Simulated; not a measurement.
## Electronic structure of Zr2Al3 in real space

Input file:

```
crystal:
  lattice:
    - [0.0, -6.9144027219, -2.7687211561]
    - [0.0, 0.0, -5.5374423123]
    - [9.5536300019, 0.0, 0.0]
  atoms:
    - { symbol: Zr, position: [0.6053312278, 0.1919882113, 0.9333534001] }
    - { symbol: Zr, position: [0.6053312278, 0.6919882113, 0.4333534001] }
    - { symbol: Zr, position: [0.3946687722, 0.7973194391, 0.0666465999] }
    - { symbol: Zr, position: [0.3946687722, 0.2973194391, 0.5666465999] }
    - { symbol: Zr, position: [0.1053312278, 0.6919882113, 0.8166465999] }
    - { symbol: Zr, position: [0.1053312278, 0.1919882113, 0.3166465999] }
    - { symbol: Zr, position: [0.8946687722, 0.7973194391, 0.1833534001] }
    - { symbol: Zr, position: [0.8946687722, 0.2973194391, 0.6833534001] }
    - { symbol: Al, position: [1.0, 0.1280598024, 0.0] }
    - { symbol: Al, position: [1.0, 0.6280598024, 0.5] }
    - { symbol: Al, position: [0.5, 0.6280598024, 0.75] }
    - { symbol: Al, position: [0.5, 0.1280598024, 0.25] }
    - { symbol: Al, position: [0.7709583814, 0.6183687478, 0.9322105642] }
    - { symbol: Al, position: [0.7709583814, 0.1183687478, 0.4322105642] }
    - { symbol: Al, position: [0.2290416186, 0.3893271292, 0.0677894358] }
    - { symbol: Al, position: [0.2290416186, 0.8893271292, 0.5677894358] }
    - { symbol: Al, position: [0.2709583814, 0.6183687478, 0.3177894358] }
    - { symbol: Al, position: [0.2709583814, 0.1183687478, 0.8177894358] }
    - { symbol: Al, position: [0.7290416186, 0.3893271292, 0.1822105642] }
    - { symbol: Al, position: [0.7290416186, 0.8893271292, 0.6822105642] }
basis:
  ecutwfc: 420
kpoints:
  mp_grid: { grid: [6, 8, 4] }
hamiltonian:
  xc: pbesol
scf:
  occupations: { method: gaussian, width: 0.15 }
output:
  forces: true
  stress: true
  eigenvalues: true
  write_density: true
  write_potential: true
  elf: true
  volumetric_format: npy
```

Run with:

```sh
dft run input.yaml --threads 2 --pin off --max-ram 5120MiB --backend cpu --events-out ev --progress --plain --runs-dir out
```

Below, planes, directions and counts refer to the conventional cell (a = 9.55 Å, b = 13.83 Å, c = 5.54 Å, α = 90.00°, β = 90.00°, γ = 90.00°).

Space group Fdd2; a cell that goes back to a database of computed crystals (as listed there, or changed since), not necessarily the ambient phase.

Method: DFT PBEsol, scalar-relativistic, plane waves, PAW.

Core electrons are frozen (PAW), and the valence fields are smoothed inside the atomic spheres.

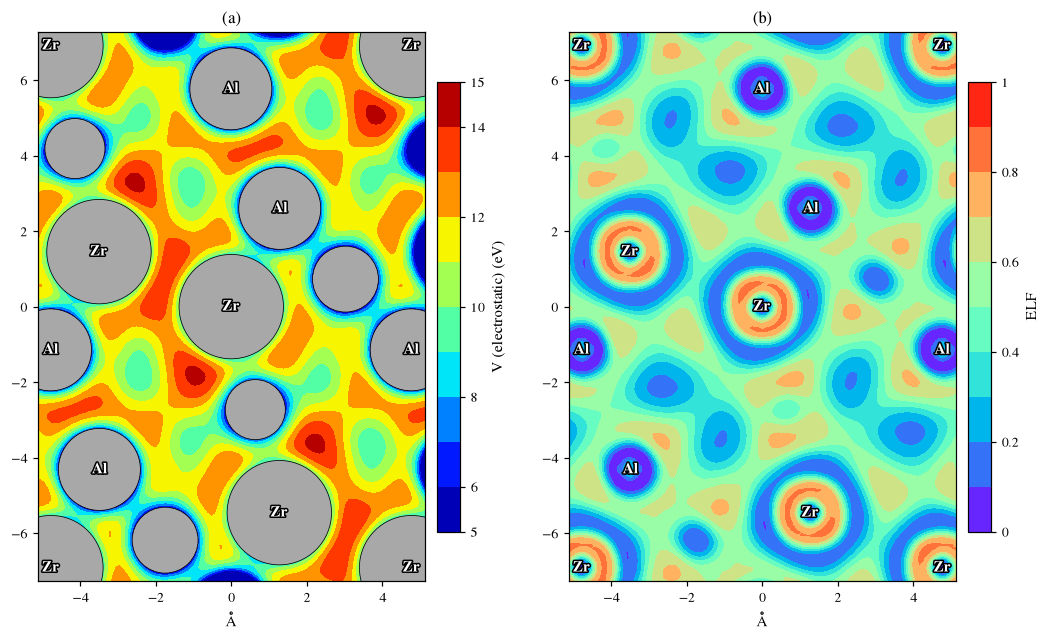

Figure 1. (a) electrostatic potential (local pseudopotential plus Hartree) felt by an electron; (b) electron localisation function on the (001) plane of the conventional cell. Grey discs cover the atomic cores in the potential map.

Q: Describe what can be read from this map.

A: The section cuts through Zr and Al sites. Atoms just off the plane (Al, 0.6 Å away) can leave unmarked features too. Zr–Al (2.90 Å): the ELF peaks at about 0.60 in the valence shell of Al, 1.0 Å from its nucleus, and is about 0.25 at the midpoint; no localised pair shows between them. The features right at Zr lie inside the PAW spheres, where the map follows smoothed inner orbitals and isn't to be read closely. Outside the cores the potential energy rises away from the atoms and is highest about 2.0 Å from the nearest atoms; its zero is arbitrary.

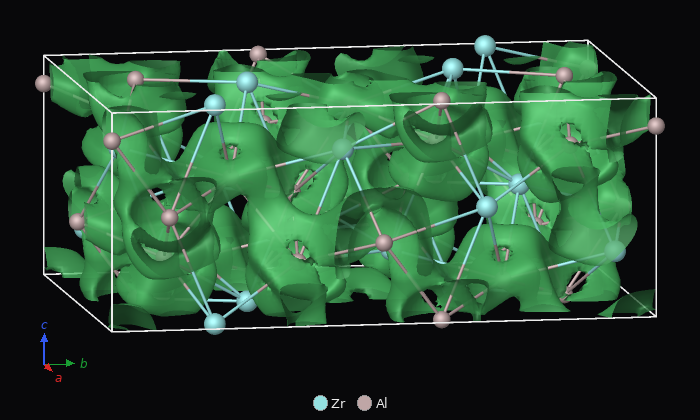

Figure 2. Isosurface of the electron localisation function at 0.6 (green), seen slightly off an axis. Only the valence region is drawn (cores and ρ < 0.01 e/Å³ removed). Sticks mark near contacts.

Q: What do the ELF domains correspond to?

A: The surface consists of one network that runs through the whole crystal, counted in one cell of 40 atoms. Regions shared between cells count once. Along the contacts the grid gives the following. Al–Al (2.65 Å): the ELF peaks at about 0.70 between the atoms. Zr–Al (2.85 Å): the ELF peaks at about 0.60 in the valence shell of Al, 1.0 Å from its nucleus, and is about 0.25 at the midpoint; no localised pair shows between them.

Q: Does the calculation make it a metal, or give it a gap?

A: It is gapless in this calculation (a metal or semimetal).

The PBEsol single point behind this (20 atoms in its input) took 2 min (wall time) on 2 threads of Intel Xeon at 2.8 GHz (Skylake/Cascade Lake), with a peak memory of 1.8 GiB. The host was shared with other jobs. The program was a development build.
